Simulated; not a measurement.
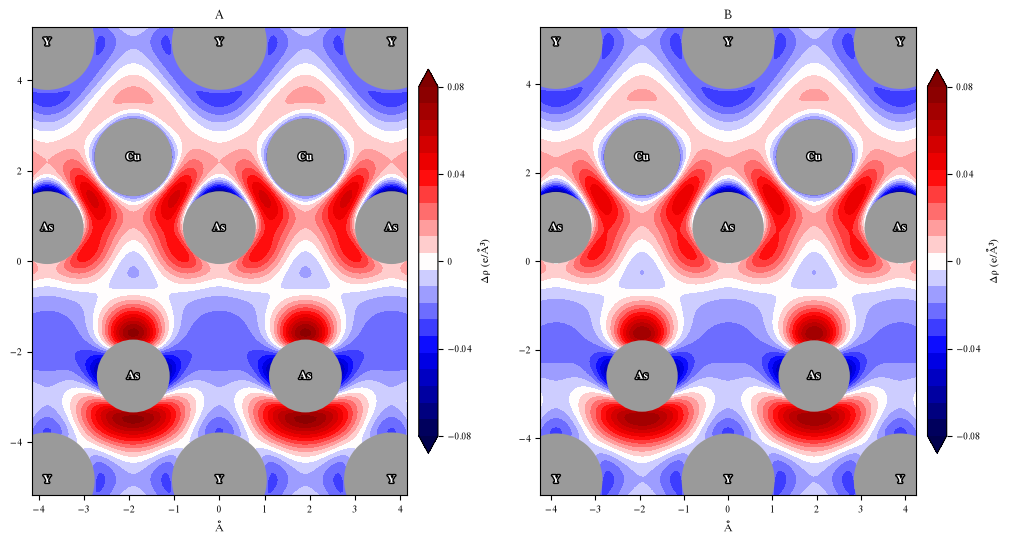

YCuAs₂: deformation density on the (100) plane of the conventional cell at two volumes, with the same fractional coordinates and one colour scale. Grey discs cover the cores. Panel A has 94 % of the volume of panel B.

Space group P4/nmm.

All numbers below come from DFT PBE, scalar-relativistic, plane waves, PAW.

### What changes between the database cell and the scaled one?

From B to A, As–Cu goes from 2.51 to 2.46 Å, and Δρ at its midpoint from +0.047 to +0.051 e/Å³.
The pressure is 1.3 GPa in B and 8.3 GPa in A.
Bader charges in B: Y +1.65, Cu +0.05 and As −1.08 to −0.62 e; in A: Y +1.61, Cu +0.04 and As −1.04 to −0.60 e.
The rearranged charge is 0.19 e an atom in B and 0.19 e in A.

Run times: 84 s (base cell) and 84 s (scaled cell), on 2 threads of Arm Neoverse N1, with other jobs on the host.
